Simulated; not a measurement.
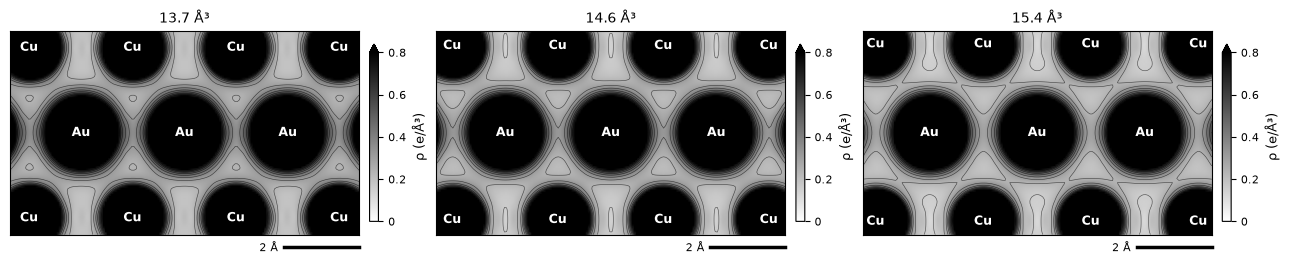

CuAu. The valence charge density (pseudo) of cells scaled evenly to different volumes (given per atom above each panel), on the (101) plane of each (indices in the axes of the cell below), at one length scale and on one colour scale.

All numbers below come from an electronic-structure code, Kohn-Sham DFT of a periodic cell, PBE0, built-in PAW.

Core electrons are frozen (PAW), and the valence fields are smoothed inside the atomic spheres.

The largest cell:

```
CELL_PARAMETERS angstrom
2.86588 0.00000 0.00000
0.00000 2.86588 0.00000
0.00000 0.00000 3.75727
ATOMIC_POSITIONS crystal
Au 0.00000 0.00000 0.00000
Cu 0.50000 0.50000 0.50000
```

| volume (Å³/atom) | Cu–Au contact in the plane (Å) | ρ at its midpoint (e/Å³) | pressure (GPa) | 
| --- | --- | --- | --- |
| 13.68 | 2.655 | 0.322 | 13.5 | 
| 13.97 | 2.674 | ? | ? | 
| 14.56 | 2.710 | 0.290 | 3.1 | 
| 15.43 | 2.763 | 0.263 | −4.8 | 

> Estimate the missing row, and compare with the calculation.

Over the known rows ln ρ falls by 1.87 per Å of Cu–Au distance (a least-squares line), which gives 0.311 e/Å³ at 2.674 Å; the calculation gives 0.310 e/Å³. For the pressure, a straight line in volume between the neighbouring rows gives 10.1 GPa; the calculation gives 9.7, lower because pressure rises ever faster on compression.

Run times: 4 timed runs behind this (PBE0 single point; inputs of 2 atoms) took 20 to 25 s of wall time each, on 2 threads of Arm Neoverse V1. Launch command: `dft run input.yaml --threads 2 --pin off --max-ram 5632MiB --backend cpu --events-out ev --progress --plain --runs-dir out`. The hosts were shared with other jobs. The program was a development build.
